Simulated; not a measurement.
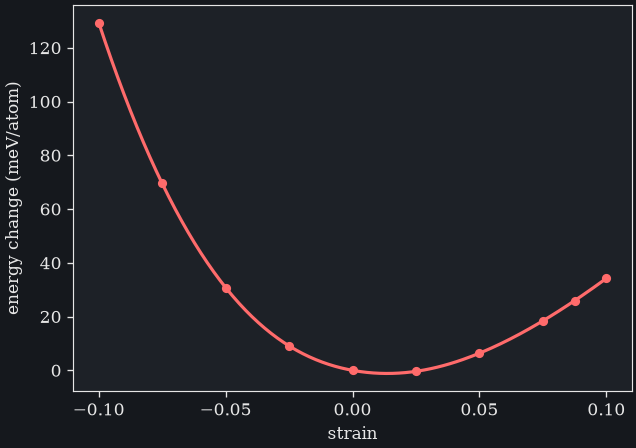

Plotted: energy change against strain for Ge, space group I4_1/amd (No. 141).

Structure:
```yaml
crystal:
  lattice:
    - [-2.57449, 2.57449, 1.39741]
    - [2.57449, -2.57449, 1.39741]
    - [2.57449, 2.57449, -1.39741]
  atoms:
    - { symbol: Ge, position: [0.25000, 0.75000, 0.50000] }
    - { symbol: Ge, position: [0.50000, 0.50000, 0.00000] }
```

Calculation: homogeneous strain of a crystal along one Voigt pattern with engineering shear, fractional coordinates fixed, by plane-wave density functional theory with PAW datasets, free energies less that of the undisturbed cell, pressure positive in compression; scalar-relativistic. Level: r2SCAN, no spin polarisation.

```csv
setting,value
wave cutoff,500 eV
k mesh,20×20×20
occupations,Gaussian
smearing width,0.15 eV
k shift,"(0, 0, 0) (mesh steps)"
start,as given
strain pattern,"(0, 0, 1, 0, 0, 0) (xx yy zz yz xz xy with engineering shear)"
```

From this curve and the settings, what does the calculation give for the tensile stress summed over the strain pattern and pressure at the same points?

The tensile stress summed over the strain pattern rises from −24.9 GPa at strain −0.1000 to 6.0 GPa at 0.1000, and changes sign near 0.014. The pressure falls from 12.9 GPa at strain −0.1000 to −4.9 GPa at 0.1000, and changes sign near 0.008.

```csv
strain,tensile stress summed over the strain pattern (GPa),pressure (GPa)
-0.1000,-24.9,12.9
-0.0750,-16.7,8.7
-0.0500,-10.3,5.4
-0.0250,-5.0,2.8
0.0000,-1.5,0.6
0.0250,1.2,-1.2
0.0500,3.3,-2.7
0.0750,4.9,-3.9
0.0875,5.5,-4.4
0.1000,6.0,-4.9
```

Limits of the calculation: reference crystal is not relaxed.

Time and hardware: 9 of the runs behind this (r2SCAN single point; inputs of 2 atoms) needed 19 to 24 s of wall time each (median 20 s), on one thread of Intel Xeon 6975P-C (Granite Rapids). Launch command: `dft run input.yaml --threads 1 --pin off --max-ram 2560MiB --backend cpu --events-out ev --progress --plain --runs-dir out`. The hosts were shared with other jobs. The program was a development build.
